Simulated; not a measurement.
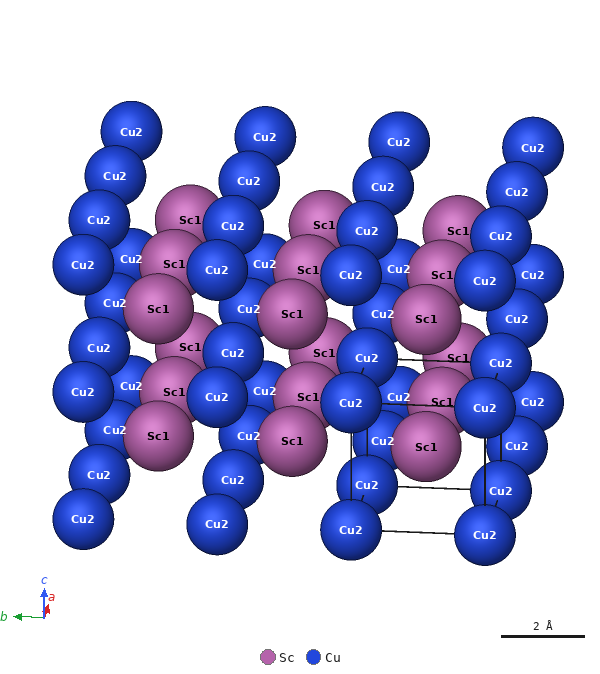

This is a symmetric starting cell of ScCu. Style: spheres-only. Shown: the cell of the calculation, repeated 3 × 3 × 2 with one cell outlined, from a free direction.

Method: DFT PBEsol, scalar-relativistic, plane waves, PAW. (plane-wave cutoff 420 eV; k-point mesh 12 × 12 × 12; occupations gaussian; smearing width 0.1 eV; no spin polarisation)

Now this is done to it. The cell is strained by +13.3 % along [1 1 1] and −4.7 % across it (volume +2.9 %), the atoms keeping their fractional coordinates. No relaxation follows. The starting cell wasn't computed here and needn't be at equilibrium, so pressure and forces aren't due to the change alone.

**Predict the response.**

The pressure is −4.5 GPa (not all of it need come from the change, since the unchanged cell can be under pressure at this level too). The principal stresses (compression positive) are −11.8 GPa along [1 1 1] and −0.8 GPa across it. All forces vanish by symmetry. Near-neighbour distances before and after: Cu–Sc 2.820 → 2.748 to 3.195 Å. The space group (tolerance 0.01 Å) goes from Pm-3m (No. 221) to R-3m (No. 166).

Drawn alike, the variant:

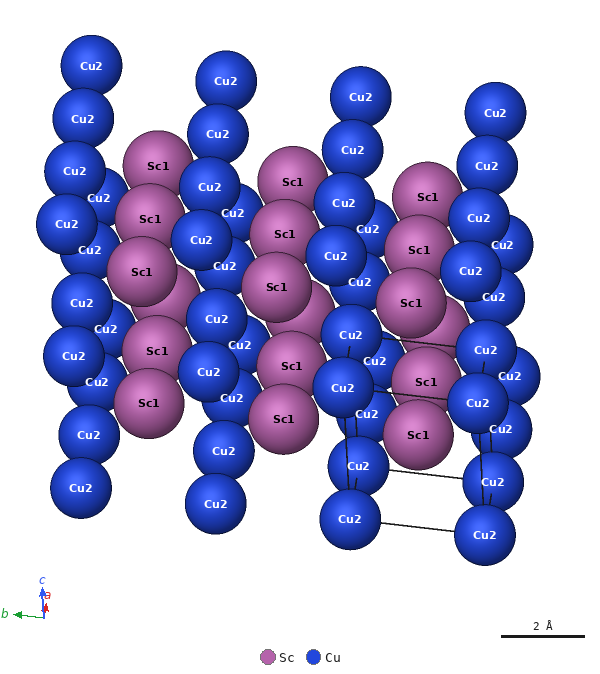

Time and hardware: the PBEsol single point behind this (2 atoms in its input) took 7.1 s of wall time on one thread (processor not recorded). The program was a development build.
